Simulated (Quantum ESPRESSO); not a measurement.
Single-point calculation, with input and output: KF

- system: KF (Fm-3m, 2 atoms in the cell)
- method: Kohn-Sham DFT of a periodic cell, LDA, GBRV 1.5 LDA, no spin polarisation (Quantum ESPRESSO 7.5)

The structure derives from an entry of the Crystallography Open Database. The volume is scaled by 0.98.

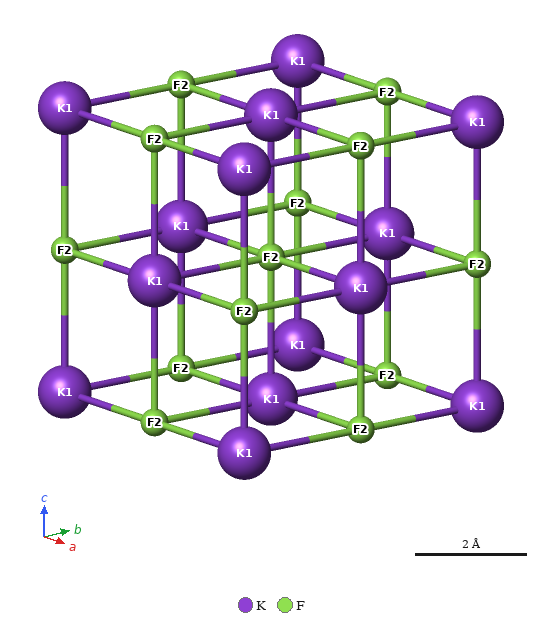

**Figure 1.** The input geometry (ball-and-stick view of the cell 4 times as large as that of the calculation, set on its symmetry axes, seen at an oblique angle; atoms are numbered from 1 in the order of the input). Near neighbours in the crystal (not all of them lie inside the picture): K has 6 F at 2.65 Å; F has 6 K at 2.65 Å.

### Results in brief

- outcome: converged
- space group (tolerance 0.01 Å): Fm-3m (225)
- electrons treated: 16
- free energy: −1439.0482 eV
- Fermi energy: 6.221 eV
- gap on the k-point mesh: 5.90 eV
- pressure: −3.26 GPa
- hardware: 2 threads of AMD EPYC (Zen 3), 192 GiB of memory available, shared host
- wall time: 14 s (CPU time 26 s)
- peak memory: 0.2 GiB

### Input file
```
&CONTROL
  calculation = 'scf'
  prefix = 'pwscf'
  outdir = './tmp'
  pseudo_dir = './pseudo'
  tstress = .true.
  disk_io = 'nowf'
/
&SYSTEM
  ibrav = 0
  nat = 2
  ntyp = 2
  ecutwfc = 45
  ecutrho = 360
  nbnd = 14
  occupations = 'smearing'
  smearing = 'fd'
  degauss = 0.00367493
/
&ELECTRONS
  conv_thr = 4d-10
  electron_maxstep = 120
  mixing_beta = 0.5
/
ATOMIC_SPECIES
K     39.0983 k_lda_v1.4.uspp.F.UPF
F     18.9984 f_lda_v1.4.uspp.F.UPF
CELL_PARAMETERS angstrom
   0.0000000000    2.6539175805    2.6539175805
   2.6539175805    0.0000000000    2.6539175805
   2.6539175805    2.6539175805    0.0000000000
ATOMIC_POSITIONS crystal
K      0.0000000000    0.0000000000    0.0000000000
F      0.5000000000    0.5000000000    0.5000000000
K_POINTS automatic
9 9 9 0 0 0
```

Command:
```bash
OMP_NUM_THREADS=1 mpirun -n 2 pw.x -nk 2 -in pw.in > pw.out
```

### Log
```
This program is part of the open-source Quantum ESPRESSO suite
     for quantum simulation of materials; please cite
         "P. Giannozzi et al., J. Phys.:Condens. Matter 21 395502 (2009);
         "P. Giannozzi et al., J. Phys.:Condens. Matter 29 465901 (2017);
         "P. Giannozzi et al., J. Chem. Phys. 152 154105 (2020);
          URL
     in publications or presentations arising from this work. More details at

     Message from routine setup:
     using ibrav=0 with symmetry is DISCOURAGED, use correct ibrav instead

     K-points division:     npool     =       2
     Subspace diagonalization in iterative solution of the eigenvalue problem:
     a serial algorithm will be used

     G-vector sticks info
     --------------------
     sticks:   dense  smooth     PW     G-vecs:    dense   smooth      PW
     Sum        1261     625    199                29123    10177    1807

     Using Slab Decomposition

     bravais-lattice index     =            0
     lattice parameter (alat)  =       7.0925  a.u.
     unit-cell volume          =     252.2835 (a.u.)^3
     number of atoms/cell      =            2
     number of atomic types    =            2
     number of electrons       =        16.00
     number of Kohn-Sham states=           14
     kinetic-energy cutoff     =      45.0000  Ry
     charge density cutoff     =     360.0000  Ry
     scf convergence threshold =      4.0E-10
     mixing beta               =       0.5000
     number of iterations used =            8  plain     mixing
     Exchange-correlation=  SLA  PZ   NOGX NOGC
                           (   1   1   0   0   0   0   0)

     celldm(1)=   7.092532  celldm(2)=   0.000000  celldm(3)=   0.000000
     celldm(4)=   0.000000  celldm(5)=   0.000000  celldm(6)=   0.000000

     crystal axes: (cart. coord. in units of alat)
               a(1) = (   0.000000   0.707107   0.707107 )
               a(2) = (   0.707107   0.000000   0.707107 )
               a(3) = (   0.707107   0.707107   0.000000 )

     reciprocal axes: (cart. coord. in units 2 pi/alat)
               b(1) = ( -0.707107  0.707107  0.707107 )
               b(2) = (  0.707107 -0.707107  0.707107 )
               b(3) = (  0.707107  0.707107 -0.707107 )

     PseudoPot. # 1 for K  read from file:
     k_lda_v1.4.uspp.F.UPF
     Pseudo is Ultrasoft + core correction, Zval =  9.0
     Generated by new atomic code, or converted to UPF format
     Using radial grid of  841 points,  6 beta functions with:
                l(1) =   0
                l(2) =   0
                l(3) =   1
                l(4) =   1
                l(5) =   2
                l(6) =   2
     Q(r) pseudized with  6 coefficients,  rinner =    1.500   1.500   1.500
                                                       1.500   1.500

     PseudoPot. # 2 for F  read from file:
     f_lda_v1.4.uspp.F.UPF
     Pseudo is Ultrasoft, Zval =  7.0
     Generated by new atomic code, or converted to UPF format
     Using radial grid of  799 points,  4 beta functions with:
                l(1) =   0
                l(2) =   0
                l(3) =   1
                l(4) =   1
     Q(r) pseudized with  8 coefficients,  rinner =    0.950   0.950   0.950

     atomic species   valence    mass     pseudopotential
     K                 9.00    39.09830     K ( 1.00)
     F                 7.00    18.99840     F ( 1.00)

     48 Sym. Ops., with inversion, found

   Cartesian axes

     site n.     atom                  positions (alat units)
         1        K      tau(   1) = (   0.0000000   0.0000000   0.0000000  )
         2        F      tau(   2) = (   0.7071068   0.7071068   0.7071068  )

     number of k points=    35  Fermi-Dirac smearing, width (Ry)=  0.0037
                       cart. coord. in units 2pi/alat
        k(    1) = (   0.0000000   0.0000000   0.0000000), wk =   0.0027435
        k(    2) = (   0.0785674   0.0785674  -0.0785674), wk =   0.0219479
        k(    3) = (   0.1571348   0.1571348  -0.1571348), wk =   0.0219479
        k(    4) = (   0.2357023   0.2357023  -0.2357023), wk =   0.0219479
        k(    5) = (   0.3142697   0.3142697  -0.3142697), wk =   0.0219479
        k(    6) = (   0.1571348   0.0000000  -0.0000000), wk =   0.0164609
        k(    7) = (   0.2357023   0.0785674  -0.0785674), wk =   0.0658436
        k(    8) = (   0.3142697   0.1571348  -0.1571348), wk =   0.0658436
        k(    9) = (   0.3928371   0.2357023  -0.2357023), wk =   0.0658436
        k(   10) = (  -0.2357023  -0.3928371   0.3928371), wk =   0.0658436
        k(   11) = (  -0.1571348  -0.3142697   0.3142697), wk =   0.0658436
        k(   12) = (  -0.0785674  -0.2357023   0.2357023), wk =   0.0658436
        k(   13) = (  -0.0000000  -0.1571348   0.1571348), wk =   0.0329218
        k(   14) = (   0.3142697   0.0000000  -0.0000000), wk =   0.0164609
        k(   15) = (   0.3928371   0.0785674  -0.0785674), wk =   0.0658436
        k(   16) = (   0.4714045   0.1571348  -0.1571348), wk =   0.0658436
        k(   17) = (  -0.1571348  -0.4714045   0.4714045), wk =   0.0658436
        k(   18) = (  -0.0785674  -0.3928371   0.3928371), wk =   0.0658436
        k(   19) = (  -0.0000000  -0.3142697   0.3142697), wk =   0.0329218
        k(   20) = (   0.4714045   0.0000000  -0.0000000), wk =   0.0164609
        k(   21) = (   0.5499719   0.0785674  -0.0785674), wk =   0.0658436
        k(   22) = (  -0.0785674  -0.5499719   0.5499719), wk =   0.0658436
        k(   23) = (  -0.0000000  -0.4714045   0.4714045), wk =   0.0329218
        k(   24) = (   0.6285394   0.0000000  -0.0000000), wk =   0.0164609
        k(   25) = (  -0.0000000  -0.6285394   0.6285394), wk =   0.0329218
        k(   26) = (   0.3142697   0.1571348  -0.0000000), wk =   0.0658436
        k(   27) = (   0.3928371   0.2357023  -0.0785674), wk =   0.1316872
        k(   28) = (  -0.2357023  -0.3928371   0.5499719), wk =   0.1316872
        k(   29) = (   0.4714045   0.1571348  -0.0000000), wk =   0.0658436
        k(   30) = (  -0.1571348  -0.4714045   0.6285394), wk =   0.1316872
        k(   31) = (  -0.0785674  -0.3928371   0.5499719), wk =   0.1316872
        k(   32) = (   0.0000000  -0.3142697   0.4714045), wk =   0.0658436
        k(   33) = (  -0.0785674  -0.5499719   0.7071068), wk =   0.0658436
        k(   34) = (  -0.0000000  -0.4714045   0.6285394), wk =   0.0658436
        k(   35) = (  -0.0785674  -0.3928371   0.7071068), wk =   0.0658436

     Dense  grid:    29123 G-vectors     FFT dimensions: (  45,  45,  45)

     Smooth grid:    10177 G-vectors     FFT dimensions: (  32,  32,  32)

     Initial potential from superposition of free atoms

     starting charge      15.4972, renormalised to      16.0000
     Starting wfcs are   12 randomized atomic wfcs +    2 random wfcs

     Self-consistent Calculation

     iteration #  1     ecut=    45.00 Ry     beta= 0.50
     Davidson diagonalization with overlap
     ethr =  1.00E-02,  avg # of iterations =  9.9

     Threshold (ethr) on eigenvalues was too large:
     Diagonalizing with lowered threshold

     Davidson diagonalization with overlap
     ethr =  7.54E-04,  avg # of iterations =  1.9

     total energy              =    -105.74491380 Ry
     estimated scf accuracy    <       0.11685597 Ry

     iteration #  2     ecut=    45.00 Ry     beta= 0.50
     Davidson diagonalization with overlap
     ethr =  7.30E-04,  avg # of iterations =  2.8

     total energy              =    -105.76363035 Ry
     estimated scf accuracy    <       0.02235069 Ry

     iteration #  3     ecut=    45.00 Ry     beta= 0.50
     Davidson diagonalization with overlap
     ethr =  1.40E-04,  avg # of iterations =  5.8

     total energy              =    -105.76763711 Ry
     estimated scf accuracy    <       0.00296691 Ry

     iteration #  4     ecut=    45.00 Ry     beta= 0.50
     Davidson diagonalization with overlap
     ethr =  1.85E-05,  avg # of iterations =  4.9

     total energy              =    -105.76805961 Ry
     estimated scf accuracy    <       0.00023424 Ry

     iteration #  5     ecut=    45.00 Ry     beta= 0.50
     Davidson diagonalization with overlap
     ethr =  1.46E-06,  avg # of iterations =  3.6

     total energy              =    -105.76808304 Ry
     estimated scf accuracy    <       0.00001559 Ry

     iteration #  6     ecut=    45.00 Ry     beta= 0.50
     Davidson diagonalization with overlap
     ethr =  9.75E-08,  avg # of iterations =  2.2

     total energy              =    -105.76808843 Ry
     estimated scf accuracy    <       0.00000662 Ry

     iteration #  7     ecut=    45.00 Ry     beta= 0.50
     Davidson diagonalization with overlap
     ethr =  4.14E-08,  avg # of iterations =  2.1

     total energy              =    -105.76808936 Ry
     estimated scf accuracy    <       0.00000021 Ry

     iteration #  8     ecut=    45.00 Ry     beta= 0.50
     Davidson diagonalization with overlap
     ethr =  1.30E-09,  avg # of iterations =  4.0

     total energy              =    -105.76808956 Ry
     estimated scf accuracy    <       0.00000003 Ry

     iteration #  9     ecut=    45.00 Ry     beta= 0.50
     Davidson diagonalization with overlap
     ethr =  1.78E-10,  avg # of iterations =  1.4

     total energy              =    -105.76808956 Ry
     estimated scf accuracy    <          9.2E-09 Ry

     iteration # 10     ecut=    45.00 Ry     beta= 0.50
     Davidson diagonalization with overlap
     ethr =  5.74E-11,  avg # of iterations =  2.1

     End of self-consistent calculation

          k = 0.0000 0.0000 0.0000 (  1243 PWs)   bands (ev):

   -24.4151 -17.0495  -7.8278  -7.8278  -7.8278   1.1989   1.1989   1.1989
     7.0950  11.7892  11.7892  11.7892  13.5208  13.5208

          k = 0.0786 0.0786-0.0786 (  1279 PWs)   bands (ev):

   -24.4020 -17.0620  -7.8648  -7.8328  -7.8328   1.0732   1.1522   1.1522
     7.4544  11.5525  11.9626  11.9626  13.6381  13.6381

          k = 0.1571 0.1571-0.1571 (  1293 PWs)   bands (ev):

   -24.3685 -17.0941  -7.9561  -7.8450  -7.8450   0.7916   1.0363   1.0363
     8.3767  11.1754  12.4169  12.4169  13.9967  13.9967

          k = 0.2357 0.2357-0.2357 (  1284 PWs)   bands (ev):

   -24.3299 -17.1312  -8.0583  -7.8583  -7.8583   0.5156   0.9083   0.9083
     9.4514  11.0830  12.9255  12.9255  14.6353  14.6353

          k = 0.3143 0.3143-0.3143 (  1275 PWs)   bands (ev):

   -24.3044 -17.1558  -8.1242  -7.8669  -7.8669   0.3531   0.8267   0.8267
    10.0226  11.4497  13.2218  13.2218  15.3930  15.3930

          k = 0.1571 0.0000-0.0000 (  1299 PWs)   bands (ev):

   -24.3978 -17.0646  -7.8568  -7.8568  -7.8416   0.9733   1.1835   1.1835
     7.5537  11.2915  12.1227  12.1227  13.6490  13.6712

          k = 0.2357 0.0786-0.0786 (  1297 PWs)   bands (ev):

   -24.3715 -17.0861  -7.9324  -7.8834  -7.8544   0.7762   1.1017   1.1280
     8.2511  10.9044  12.4989  12.5657  13.8781  13.9135

          k = 0.3143 0.1571-0.1571 (  1298 PWs)   bands (ev):

   -24.3351 -17.1168  -8.0405  -7.9004  -7.8802   0.5931   0.9526   1.0145
     9.2781  10.7545  12.8953  13.0590  14.3358  14.5138

          k = 0.3928 0.2357-0.2357 (  1288 PWs)   bands (ev):

   -24.3055 -17.1425  -8.1250  -7.9120  -7.8998   0.4628   0.8518   0.8979
    10.0291  11.0791  13.1155  13.3630  15.1296  15.2919

          k =-0.2357-0.3928 0.3928 (  1288 PWs)   bands (ev):

   -24.2970 -17.1506  -8.1473  -7.9351  -7.8822   0.4130   0.8308   0.8601
    10.1695  11.3860  13.1566  13.4129  15.3908  15.7303

          k =-0.1571-0.3143 0.3143 (  1289 PWs)   bands (ev):

   -24.3136 -17.1373  -8.0974  -7.9389  -7.8556   0.4737   0.8421   0.9592
     9.8568  11.0309  13.0617  13.1558  14.7333  15.2453

          k =-0.0786-0.2357 0.2357 (  1294 PWs)   bands (ev):

   -24.3474 -17.1091  -7.9976  -7.9219  -7.8323   0.6450   0.9275   1.0866
     8.9367  10.9331  12.6334  12.8255  14.1717  14.3674

          k =-0.0000-0.1571 0.1571 (  1299 PWs)   bands (ev):

   -24.3823 -17.0795  -7.8979  -7.8878  -7.8233   0.8817   1.0499   1.1654
     7.9819  11.2111  12.1540  12.3871  13.8223  13.8248

          k = 0.3143 0.0000-0.0000 (  1299 PWs)   bands (ev):

   -24.3552 -17.0888  -7.9535  -7.9291  -7.9291   0.6892   1.1569   1.1569
     8.6301  10.3690  13.0263  13.0263  13.8076  13.9994

          k = 0.3928 0.0786-0.0786 (  1289 PWs)   bands (ev):

   -24.3269 -17.1011  -8.0777  -7.9644  -7.9607   0.6568   1.0811   1.1091
     9.4357  10.0901  13.2898  13.5356  14.1121  14.4250

          k = 0.4714 0.1571-0.1571 (  1280 PWs)   bands (ev):

   -24.2998 -17.1171  -8.1831  -8.0082  -7.9641   0.6689   0.9449   1.0099
    10.0565  10.5155  13.0347  13.8120  15.0771  15.1396

          k =-0.1571-0.4714 0.4714 (  1283 PWs)   bands (ev):

   -24.2867 -17.1293  -8.2184  -8.0431  -7.9378   0.6152   0.9067   0.9259
    10.2862  11.1550  12.8558  13.9059  15.2924  15.9294

          k =-0.0786-0.3928 0.3928 (  1286 PWs)   bands (ev):

   -24.2939 -17.1321  -8.1682  -8.0519  -7.8934   0.5343   0.8456   1.0156
    10.3044  11.0240  12.8474  13.7184  14.7672  16.0386

          k =-0.0000-0.3143 0.3143 (  1300 PWs)   bands (ev):

   -24.3180 -17.1241  -8.0595  -8.0260  -7.8517   0.5386   0.8532   1.0877
     9.7416  10.8042  12.9201  13.1579  14.3961  15.2401

          k = 0.4714 0.0000-0.0000 (  1283 PWs)   bands (ev):

   -24.3090 -17.0911  -8.2093  -8.0111  -8.0111   0.7439   1.1458   1.1458
     9.6008   9.9542  13.4787  14.2340  14.2340  14.4484

          k = 0.5500 0.0786-0.0786 (  1285 PWs)   bands (ev):

   -24.2898 -17.0914  -8.3265  -8.0483  -8.0289   0.8493   1.0791   1.1087
     9.5141  10.7445  12.9846  14.4438  15.0458  15.1334

          k =-0.0786-0.5500 0.5500 (  1281 PWs)   bands (ev):

   -24.2783 -17.1019  -8.3568  -8.0803  -8.0063   0.8674   0.9875   1.0176
     9.8218  11.4975  12.4211  14.5565  15.1853  16.0999

          k =-0.0000-0.4714 0.4714 (  1292 PWs)   bands (ev):

   -24.2799 -17.1179  -8.2876  -8.0904  -7.9532   0.6869   0.9147   1.0243
    10.2773  11.3280  12.5685  14.4517  14.7615  15.6725

          k = 0.6285 0.0000-0.0000 (  1278 PWs)   bands (ev):

   -24.2803 -17.0773  -8.4406  -8.0646  -8.0646   0.9597   1.1484   1.1484
     9.1875  11.1853  12.8892  14.7795  15.3031  15.3031

          k =-0.0000-0.6285 0.6285 (  1276 PWs)   bands (ev):

   -24.2758 -17.0814  -8.4524  -8.0777  -8.0558   1.0017   1.0749   1.1123
     9.3149  11.6298  12.4482  14.8319  15.3705  15.8845

          k = 0.3143 0.1571-0.0000 (  1294 PWs)   bands (ev):

   -24.3442 -17.1029  -7.9888  -7.9660  -7.8698   0.6477   0.9971   1.1328
     8.9820  10.5709  12.9444  12.9674  14.0628  14.3329

          k = 0.3928 0.2357-0.0786 (  1290 PWs)   bands (ev):

   -24.3128 -17.1222  -8.0958  -8.0162  -7.8872   0.5753   0.8885   1.0573
     9.8888  10.5698  13.0040  13.4643  14.4798  15.2093

          k =-0.2357-0.3928 0.5500 (  1278 PWs)   bands (ev):

   -24.2922 -17.1348  -8.1703  -8.0403  -7.9018   0.5463   0.8642   0.9452
    10.3064  11.0380  12.9393  13.7465  15.1266  15.9418

          k = 0.4714 0.1571-0.0000 (  1287 PWs)   bands (ev):

   -24.3034 -17.1042  -8.1899  -8.0549  -7.9572   0.7149   0.9951   1.1162
     9.9119  10.2002  13.0814  14.1711  14.3485  15.1436

          k =-0.1571-0.4714 0.6285 (  1286 PWs)   bands (ev):

   -24.2849 -17.1107  -8.2634  -8.1219  -7.9457   0.7523   0.9325   1.0498
    10.1029  10.9452  12.6621  14.3725  15.0015  16.0241

          k =-0.0786-0.3928 0.5500 (  1273 PWs)   bands (ev):

   -24.2799 -17.1180  -8.2544  -8.1509  -7.9254   0.6825   0.9425   1.0009
    10.4511  11.0336  12.6082  14.4115  14.9602  15.9338

          k = 0.0000-0.3143 0.4714 (  1287 PWs)   bands (ev):

   -24.2910 -17.1225  -8.1647  -8.1337  -7.9024   0.6130   0.8734   1.0603
    10.4828  10.6545  12.7489  14.1237  14.6050  16.0450

          k =-0.0786-0.5500 0.7071 (  1289 PWs)   bands (ev):

   -24.2784 -17.0897  -8.3975  -8.1127  -8.0051   0.9400   1.0056   1.1157
     9.5419  11.4086  12.4619  14.7497  15.2905  15.8636

          k =-0.0000-0.4714 0.6285 (  1271 PWs)   bands (ev):

   -24.2745 -17.1001  -8.3665  -8.1571  -7.9642   0.8358   1.0140   1.0499
     9.9602  11.5938  12.1839  14.7370  15.2503  16.0172

          k =-0.0786-0.3928 0.7071 (  1276 PWs)   bands (ev):

   -24.2751 -17.1063  -8.2862  -8.2327  -7.9255   0.7524   0.9971   1.0541
    10.4624  10.9527  12.4117  14.6357  15.2617  15.9857

     the Fermi energy is     6.2211 ev

!    total energy              =    -105.76808956 Ry
     estimated scf accuracy    <          1.1E-10 Ry
     smearing contrib. (-TS)   =      -0.00000000 Ry
     internal energy E=F+TS    =    -105.76808956 Ry

     The total energy is F=E-TS. E is the sum of the following terms:
     one-electron contribution =     -43.14352497 Ry
     hartree contribution      =      28.63045277 Ry
     xc contribution           =     -18.14310557 Ry
     ewald contribution        =     -73.11191179 Ry

     convergence has been achieved in  10 iterations

     Computing stress (Cartesian axis) and pressure

          total   stress  (Ry/bohr**3)                   (kbar)     P=      -32.60
  -0.00022162   0.00000000   0.00000000          -32.60        0.00        0.00
   0.00000000  -0.00022162   0.00000000            0.00      -32.60        0.00
   0.00000000   0.00000000  -0.00022162            0.00        0.00      -32.60

=------------------------------------------------------------------------------=
   JOB DONE.
=------------------------------------------------------------------------------=
```

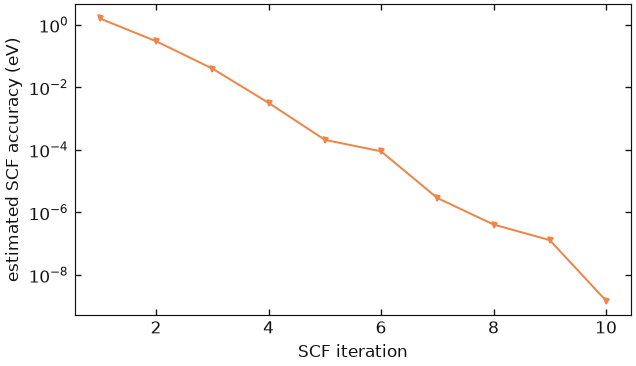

**Figure 2.** Convergence of the self-consistent field: estimated SCF accuracy against the iteration. The field takes 10 iterations in all.
